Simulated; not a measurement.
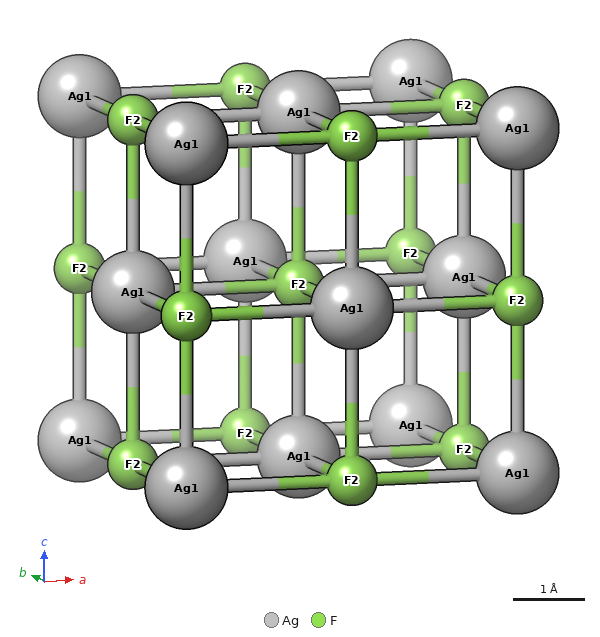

This is crystalline AgF (set up in Fm-3m). Style: ball-and-stick. Shown: the conventional cell (4 times the calculation's cell), slightly off an axis. Lengths and directions refer to the drawn axes.

Level of theory: DFT, PBEsol, PAW with the program's default frozen-core files, scalar-relativistic. (plane-wave cutoff 420 eV; k-point mesh 13 × 13 × 13; occupations fermi dirac; smearing width 0.05 eV; no spin polarisation)

Now this is done to it. All lengths are scaled by +1.3 % (volume +4.0 %), the atoms keeping their fractional coordinates. No relaxation follows.

Predict the response.

Answer. Some distances before and after: Ag–F 2.461 → 2.493 Å. The space group stays Fm-3m (No. 225). The energy rises by 10.0 meV per atom. Pressure: −1.5 GPa before, −3.9 GPa after. All forces vanish by symmetry.

Of two timed runs behind this (inputs of 2 atoms), the shorter took 2.9 s of wall time and the longer 3.5 s, on one thread (processor not recorded). The program was a development build.
